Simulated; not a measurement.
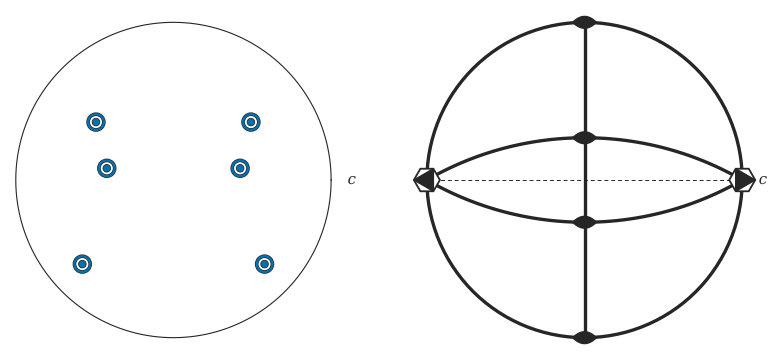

Stereographic projection: filled dots lie in the upper hemisphere, open rings in the lower; heavy lines are mirror planes (a heavy rim: a mirror in the plane of the page); lens, triangle, square and hexagon are 2-, 3-, 4- and 6-fold axes, a lens in an open square is −4, a triangle in an open hexagon −6; thin dashed diameters join the ends of axes that lie in the page; a small open circle marks inversion. The a axis points at the viewer. Left: one general form; right: the symmetry elements. Computed from the symmetry operations of a computed or model structure of composition WSe2.

Name the crystal class.

-6m2 (D3h), order 12, hexagonal system: one −6 axis, three twofold axes, four mirror planes.

Can such a crystal be piezoelectric, pyroelectric or chiral?

It is not centrosymmetric; not polar, but piezoelectricity is allowed; it is not chiral.

A run of the r2SCAN single point behind this (3 atoms in its input) needed 65 s on one thread of Intel Xeon at 2.5 GHz (Skylake/Cascade Lake), with a peak memory of 0.74 GiB. The host was shared, so the time is rough. The program was a development build.
